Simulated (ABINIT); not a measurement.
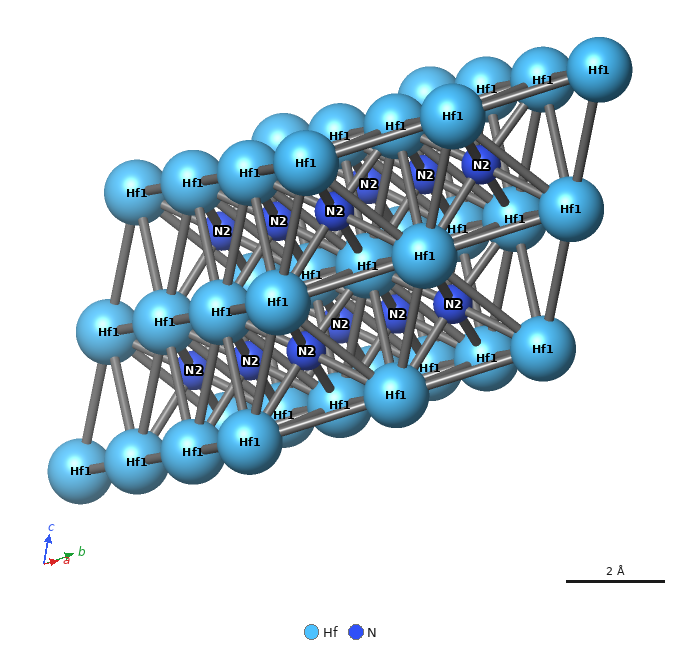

**Figure 1.** The structure as given in the input (ball-and-stick view of the cell of the calculation, repeated 3 × 2 × 2, seen at an oblique angle; atoms are numbered from 1 in the order of the input). An atom can appear more than once, as a periodic image.

**Single-point calculation, with input and output: HfN**

System: HfN (2 atoms in the cell).
Method: Kohn-Sham DFT of a periodic cell, PBEsol, JTH PAW PBE v2.0, no spin polarisation (ABINIT 10.8.3).

The structure derives from an entry of the Crystallography Open Database.

Log
```
.Version 10.8.3 of ABINIT
 Symmetries : space group P1 (#  1); Bravais aP (primitive triclinic)
================================================================================
 Values of the parameters that define the memory need of the present run
     intxc =       0    ionmov =       0      iscf =      17    lmnmax =      18
     lnmax =       6     mgfft =      18  mpssoang =       3    mqgrid =    3001
     natom =       2  nloc_mem =       2    nspden =       1   nspinor =       1
    nsppol =       1      nsym =       1    n1xccc =       1    ntypat =       2
    occopt =       6   xclevel =       2
       mpw =         995          nfft =        5832          nkpt =         260
 PAW method is used; the additional fine FFT grid is defined by:
   mgfftf=        27    nfftf =     19683
================================================================================
================================================================================

--------------------------------------------------------------------------------
------------- Echo of variables that govern the present computation ------------
--------------------------------------------------------------------------------
 -outvars: echo values of preprocessed input variables --------
            acell      6.0291065698E+00  6.0291065698E+00  6.0291065698E+00 Bohr
              amu      1.78490000E+02  1.40067400E+01
        boxcutmin      1.30000000E+00
        bxctmindg      1.30000000E+00
          chkprim           0
      chksymtnons           0
             ecut      2.60000000E+01 Hartree
                       outvar_i_n : Printing only first  50 k-points.
              ixc     -116133
                       outvar_i_n : Printing only first  50 k-points.
         kptrlatt        8    0    0      0    8    0      0    0    8
          kptrlen      4.82328526E+01
            natom           2
            nband          13
            ngfft          18      18      18
          ngfftdg          27      27      27
             nkpt         260
            nstep         100
             nsym           1
           ntypat           2
                       prtocc : prtvol=0, do not print more k-points.
           occopt           6
        pawecutdg      4.80000000E+01 Hartree
         pawxcdev           0
           prtden           0
        prtebands           0
           prteig           0
            prtwf           0
            rprim      0.0000000000E+00  7.0710678120E-01  7.0710678120E-01
                       7.0710678120E-01  0.0000000000E+00  7.0710678120E-01
                       7.0710678120E-01  7.0710678120E-01  0.0000000000E+00
          spgroup           1
           tolsym      1.00000000E-06
           tolvrs      1.00000000E-09
           tsmear      3.67493222E-03 Hartree
            typat      1  2
           useylm           1
                       outvars : Printing only first  50 k-points.
           xangst     -4.5841920001E-03  2.7135168000E-02  8.3688576001E-02
                       2.2932262560E+00  2.2570445280E+00  2.2326819840E+00
            xcart     -8.6628673887E-03  5.1278035901E-02  1.5814848851E-01
                       4.3335695686E+00  4.2651960120E+00  4.2191574761E+00
             xred      2.5578000000E-02  1.1518000000E-02 -1.3550000000E-02
                       4.8681300000E-01  5.0285100000E-01  5.1365000000E-01
            znucl       72.00000    7.00000

================================================================================

 chkinp: Checking input parameters for consistency.

================================================================================
== DATASET  1 ==================================================================

--- !DatasetInfo
iteration_state: {dtset: 1, }
dimensions: {natom: 2, nkpt: 260, mband: 13, nsppol: 1, nspinor: 1, nspden: 1, mpw: 995, }
cutoff_energies: {ecut:  26.0, pawecutdg:  48.0, }
electrons: {nelect:   1.70000000E+01, charge:   0.00000000E+00, occopt:   6.00000000E+00, tsmear:   3.67493222E-03, }
meta: {optdriver: 0, ionmov: 0, optcell: 0, iscf: 17, paral_kgb: 0, }
...

 Real(R)+Recip(G) space primitive vectors, cartesian coordinates (Bohr,Bohr^-1):
 R(1)=  0.0000000  4.2632221  4.2632221  G(1)= -0.1172822  0.1172822  0.1172822
 R(2)=  4.2632221  0.0000000  4.2632221  G(2)=  0.1172822 -0.1172822  0.1172822
 R(3)=  4.2632221  4.2632221  0.0000000  G(3)=  0.1172822  0.1172822 -0.1172822
 Unit cell volume ucvol=  1.5496866E+02 bohr^3
 Angles (23,13,12)=  6.00000000E+01  6.00000000E+01  6.00000000E+01 degrees

 Coarse grid specifications (used for wave-functions):

 getcut: wavevector=  0.0000  0.0000  0.0000  ngfft=  18  18  18
         ecut(hartree)=     26.000   => boxcut(ratio)=   1.30468

 getcut : WARNING -
  Note that boxcut < 1.5; this usually means
  that the forces are being fairly strongly affected by the smallness of the FFT box.
  Be sure to test with larger ngfft(1:3) values.
  This situation might happen when optimizing the cell parameters.
  Your starting geometry might be crazy.
  See  .

 Fine grid specifications (used for densities):

 getcut: wavevector=  0.0000  0.0000  0.0000  ngfft=  27  27  27
         ecut(hartree)=     48.000   => boxcut(ratio)=   1.38477

 getcut : WARNING -
  Note that boxcut < 1.5; this usually means
  that the forces are being fairly strongly affected by the smallness of the FFT box.
  Be sure to test with larger ngfft(1:3) values.
  This situation might happen when optimizing the cell parameters.
  Your starting geometry might be crazy.
  See  .

--- Pseudopotential description ------------------------------------------------
- pspini: atom type   1  psp file is ./Hf.GGA_PBE-JTH.xml
 Pseudopotential format is: paw10
 basis_size (lnmax)=  6 (lmn_size= 18), orbitals=   0   0   1   1   2   2
 Spheres core radius: rc_sph= 2.41119446
 Shapefunction is SIN type: shapef(r)=[sin(pi*r/rshp)/(pi*r/rshp)]**2
 Radius for shape functions =  2.41119446
 Compensation charge density is not taken into account in XC energy/potential

- pspini: atom type   2  psp file is ./N.GGA_PBE-JTH.xml
 Pseudopotential format is: paw10
 basis_size (lnmax)=  4 (lmn_size=  8), orbitals=   0   0   1   1
 Spheres core radius: rc_sph= 1.20497474
 Shapefunction is SIN type: shapef(r)=[sin(pi*r/rshp)/(pi*r/rshp)]**2
 Radius for shape functions =  1.00243812
 Compensation charge density is not taken into account in XC energy/potential

   1.63067352E+03                                ecore*ucvol(ha*bohr**3)
--------------------------------------------------------------------------------

================================================================================

--- !BeginCycle
iteration_state: {dtset: 1, }
solver: {iscf: 17, nstep: 100, nline: 4, wfoptalg: 10, }
tolerances: {tolvrs: 1.00E-09, }
...

     iter   Etot(hartree)      deltaE(h)  residm     nres2
 ETOT  1  -58.662701844632    -5.866E+01 6.784E+00 1.013E+00
 ETOT  2  -60.249988270613    -1.587E+00 1.500E-01 5.359E+00
 ETOT  3  -60.236348328882     1.364E-02 9.310E-02 3.118E+00
 ETOT  4  -60.214955566422     2.139E-02 3.639E-02 2.254E-01
 ETOT  5  -60.216753890519    -1.798E-03 1.211E-02 4.905E-02
 ETOT  6  -60.216554406533     1.995E-04 2.152E-02 1.098E-02
 ETOT  7  -60.216495697709     5.871E-05 1.001E-02 7.164E-03
 ETOT  8  -60.216480552264     1.515E-05 5.201E-03 3.318E-04
 ETOT  9  -60.216480611498    -5.923E-08 5.239E-03 2.314E-04
 ETOT 10  -60.216480045606     5.659E-07 1.951E-03 9.672E-05
 ETOT 11  -60.216479741849     3.038E-07 1.412E-03 1.485E-05
 ETOT 12  -60.216479716095     2.575E-08 6.193E-04 3.940E-06
 ETOT 13  -60.216479702450     1.364E-08 3.941E-04 9.931E-09
 ETOT 14  -60.216479702845    -3.952E-10 5.134E-04 3.548E-09
 ETOT 15  -60.216479702816     2.908E-11 3.522E-04 7.547E-10

 At SCF step   15       nres2   =  7.55E-10 < tolvrs=  1.00E-09 =>converged.

 Cartesian components of stress tensor (hartree/bohr^3)
  sigma(1 1)=  7.38874580E-05  sigma(3 2)=  4.16650279E-06
  sigma(2 2)=  9.09518088E-05  sigma(3 1)= -7.27431546E-06
  sigma(3 3)= -4.37139775E-05  sigma(2 1)= -4.52076001E-06

--- !ResultsGS
iteration_state: {dtset: 1, }
comment   : Summary of ground state results
lattice_vectors:
- [  0.0000000,   4.2632221,   4.2632221, ]
- [  4.2632221,   0.0000000,   4.2632221, ]
- [  4.2632221,   4.2632221,   0.0000000, ]
lattice_lengths: [   6.02911,    6.02911,    6.02911, ]
lattice_angles: [ 60.000,  60.000,  60.000, ] # degrees, (23, 13, 12)
lattice_volume:   1.5496866E+02
convergence: {deltae:  2.908E-11, res2:  7.547E-10, residm:  3.522E-04, diffor: null, }
etotal    :  -6.02164797E+01
entropy   :   0.00000000E+00
fermie    :   8.19063809E-02
cartesian_stress_tensor: # hartree/bohr^3
- [  7.38874580E-05,  -4.52076001E-06,  -7.27431546E-06, ]
- [ -4.52076001E-06,   9.09518088E-05,   4.16650279E-06, ]
- [ -7.27431546E-06,   4.16650279E-06,  -4.37139775E-05, ]
pressure_GPa:  -1.1879E+00
xred      :
- [  2.5578E-02,   1.1518E-02,  -1.3550E-02, Hf]
- [  4.8681E-01,   5.0285E-01,   5.1365E-01,  N]
cartesian_forces: # hartree/bohr
- [  9.12410449E-03,  -5.20191923E-03,  -2.49344395E-02, ]
- [ -9.12410449E-03,   5.20191923E-03,   2.49344395E-02, ]
force_length_stats: {min:   2.70561549E-02, max:   2.70561549E-02, mean:   2.70561549E-02, }
...

 Integrated electronic density in atomic spheres:
 ------------------------------------------------
 Atom  Sphere_radius  Integrated_density
    1        2.41119          9.70147046
    2        1.20497          2.56247820

================================================================================

 ----iterations are completed or convergence reached----

 Mean square residual over all n,k,spin=   84.155E-08; max=  35.215E-05
 reduced coordinates (array xred) for    2 atoms
       0.025578000000      0.011518000000     -0.013550000000
       0.486813000000      0.502851000000      0.513650000000
 rms dE/dt=  8.4323E-02; max dE/dt=  1.2857E-01; dE/dt below (all hartree)
    1       0.128573213300      0.068446983323     -0.015962048949
    2      -0.128382770392     -0.066358957430      0.017480245109

 cartesian coordinates (angstrom) at end:
    1     -0.00458419200007     0.02713516800040     0.08368857600123
    2      2.29322625603378     2.25704452803325     2.23268198403289

 cartesian forces (hartree/bohr) at end:
    1      0.00912410448501    -0.00520191922711    -0.02493443952306
    2     -0.00912410448501     0.00520191922711     0.02493443952306
 frms,max,avg= 1.5620878E-02 2.4934440E-02  -2.003E-04  2.225E-05 -4.458E-05 h/b

 cartesian forces (eV/Angstrom) at end:
    1      0.46918031680744    -0.26749344168425    -1.28218043250882
    2     -0.46918031680744     0.26749344168425     1.28218043250882
 frms,max,avg= 8.0325786E-01 1.2821804E+00  -1.030E-02  1.144E-03 -2.293E-03 e/A
 length scales=  6.029106569839  6.029106569839  6.029106569839 bohr
              =  3.190465796700  3.190465796700  3.190465796700 angstroms
 Fermi (or HOMO) energy (hartree) =   0.08191   Average Vxc (hartree)=  -0.47962
 Eigenvalues (hartree) for nkpt= 260  k points:
 kpt#   1, nband= 13, wtk=  0.00195, kpt=  0.0000  0.0000  0.0000 (reduced coord)
  -2.21819   -1.05715   -1.05645   -1.05636   -0.55767   -0.03487   -0.03371   -0.03253
   0.07020    0.07765    0.08054    0.15015    0.16172
      occupation numbers for kpt#   1
   2.00000    2.00000    2.00000    2.00000    2.00000    2.00000    2.00000    2.00000
   2.00006    2.06948    1.58383    0.00000    0.00000
 prteigrs : prtvol=0 or 1, do not print more k-points.

--- !EnergyTerms
iteration_state     : {dtset: 1, }
comment             : Components of total free energy in Hartree
kinetic             :  1.13890813046625E+01
hartree             :  6.06677961391182E+00
xc                  : -1.17138754128008E+01
Ewald energy        : -5.30656600640192E+01
psp_core            :  1.05226017661616E+01
local_psp           : -4.44231411629471E+00
PAW spherical_terms : -1.89730645085608E+01
internal            : -6.02164514169395E+01
'-kT*entropy'       : -1.40535853948400E-05
total_energy        : -6.02164654705249E+01
total_energy_eV     : -1.63857350028623E+03
...

--- !EnergyTermsDC
iteration_state     : {dtset: 1, }
comment             : '"Double-counting" decomposition of free energy'
band_energy         : -1.25808560208558E+01
Ewald energy        : -5.30656600640192E+01
psp_core            :  1.05226017661616E+01
xc_dc               : -1.05404344095650E+01
PAW spherical_terms :  5.44788307904734E+00
internal            : -6.02164656492310E+01
'-kT*entropy'       : -1.40535853948400E-05
total_energy_dc     : -6.02164797028164E+01
total_energy_dc_eV  : -1.63857388756661E+03
...

--- !EnergyTermsWithPAWCore
iteration_state     : {dtset: 1, }
comment             : 'Components of total free energy, including PAW core contributions'
Total energy        : -1.51286864651852E+04
Total energy DC     : -1.51286864794175E+04
Total energy (eV)   : -4.11672530798499E+05
Total energy DC (eV): -4.11672531185780E+05
...

 Cartesian components of stress tensor (hartree/bohr^3)
  sigma(1 1)=  7.38874580E-05  sigma(3 2)=  4.16650279E-06
  sigma(2 2)=  9.09518088E-05  sigma(3 1)= -7.27431546E-06
  sigma(3 3)= -4.37139775E-05  sigma(2 1)= -4.52076001E-06

-Cartesian components of stress tensor (GPa)         [Pressure= -1.1879E+00 GPa]
- sigma(1 1)=  2.17384406E+00  sigma(3 2)=  1.22582744E-01
- sigma(2 2)=  2.67589460E+00  sigma(3 1)= -2.14017750E-01
- sigma(3 3)= -1.28610962E+00  sigma(2 1)= -1.33005351E-01

== END DATASET(S) ==============================================================
================================================================================

 -outvars: echo values of variables after computation  --------
            acell      6.0291065698E+00  6.0291065698E+00  6.0291065698E+00 Bohr
           etotal     -6.0216479703E+01
            fcart      9.1241044850E-03 -5.2019192271E-03 -2.4934439523E-02
                      -9.1241044850E-03  5.2019192271E-03  2.4934439523E-02
            rprim      0.0000000000E+00  7.0710678120E-01  7.0710678120E-01
                       7.0710678120E-01  0.0000000000E+00  7.0710678120E-01
                       7.0710678120E-01  7.0710678120E-01  0.0000000000E+00
           strten      7.3887457959E-05  9.0951808821E-05 -4.3713977514E-05
                       4.1665027856E-06 -7.2743154622E-06 -4.5207600100E-06
           xangst     -4.5841920001E-03  2.7135168000E-02  8.3688576001E-02
                       2.2932262560E+00  2.2570445280E+00  2.2326819840E+00
             xred      2.5578000000E-02  1.1518000000E-02 -1.3550000000E-02
                       4.8681300000E-01  5.0285100000E-01  5.1365000000E-01
 Calculation completed.
```

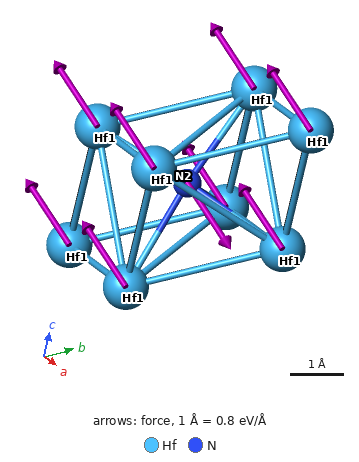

**Figure 2.** Forces on the atoms as pink arrows (ball-and-stick view of the cell of the calculation, seen slightly off an axis; atoms are numbered from 1 in the order of the input). The largest act on Hf1 (1.39 eV/Å); N2 (1.39 eV/Å). The geometry is not a stationary point of this energy.

The run was set up as follows.

The input
```
pp_dirpath "./"
pseudos "Hf.GGA_PBE-JTH.xml, N.GGA_PBE-JTH.xml"

acell 3.1904657967 3.1904657967 3.1904657967 Angstrom
rprim
     0.0000000000     0.7071067812     0.7071067812
     0.7071067812     0.0000000000     0.7071067812
     0.7071067812     0.7071067812     0.0000000000
ntypat 2
znucl 72 7
natom 2
typat 1 2
xred
     0.0255780000     0.0115180000    -0.0135500000
     0.4868130000     0.5028510000     0.5136500000
chkprim 0
chksymtnons 0
tolsym 1.0e-6

ecut 26.0
pawecutdg 48.0
pawxcdev 0

kptopt 1
ngkpt 8 8 8
nshiftk 1
shiftk 0.0 0.0 0.0

ixc -116133

nband 13
occopt 6
tsmear 0.1 eV

nstep 100
tolvrs 1.0e-9
boxcutmin 1.3

iomode 3
prtwf 0
prtden 0
prteig 0
prtebands 0
```

Launched with:
```bash
abinit run.abi > log 2>&1
```

Key numbers

| quantity | value |
| --- | --- |
| outcome | converged |
| space group (tolerance 0.01 Å) | P1 (1) |
| electrons treated | 17 |
| free energy | −1638.5739 eV |
| Fermi energy | 2.229 eV |
| gap on the k-point mesh | none (metallic) |
| pressure | −1.19 GPa |
| largest force (length of the vector) | 1.391 eV/Å |
| hardware | 1 thread of Arm Neoverse V1, 24 GiB of memory available, shared host |
| wall time | 77 s |
| peak memory | 0.2 GiB |

Remarks

Spin–orbit coupling is left out, which matters for Hf. The cell holds an odd number of electrons but the run has no spin polarisation.
